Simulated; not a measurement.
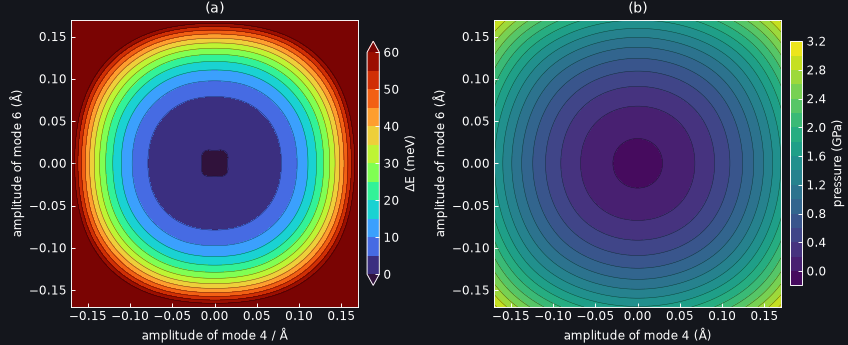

SnTe (Fm-3m, No. 225; 2 atoms in the cell). The energy is mapped over two normal modes frozen in (zone-centre modes of the 2-atom cell of this scan). Coordinates scanned: (1) amplitude of mode 4 (22 cm⁻¹), largest displacement; (2) amplitude of mode 6 (22 cm⁻¹), largest displacement. Nothing is relaxed (the cell and all other modes fixed). The scan uses a 7 × 7 grid; 10 points were computed and 39 follow by symmetry. Points are written as (first, second). Energies: meV per cell, counted from the lowest grid point. Computed with an electronic-structure code, DFT LDA, scalar-relativistic, plane waves, PAW. Settings: cutoff 420 eV, k-mesh 10×10×10, gaussian smearing 0.03 eV, no spin polarisation.

Panel (a) is the energy and panel (b) the computed pressure on the same grid.

In the figure: filled contours, one colour for all values above the top of the scale. Between grid points the surface is interpolated.

Question: How does the pressure vary over the map, and what is it at the lowest grid point?

Answer: It runs from −0.05 GPa at (0.000 Å, 0.000 Å) to 3.06 GPa at (−0.170 Å, −0.170 Å). At the lowest grid point, (0.000 Å, 0.000 Å), it is −0.05 GPa.

Timing: the run behind this (2 atoms in its input) took 5.5 min (wall time) on one thread of Arm Neoverse N1. Command: `dft run input.yaml --threads 1 --pin off --max-ram 2048MiB --backend cpu --events-out ev --progress --plain --runs-dir out`. The host was shared with other jobs. The program was a development build.
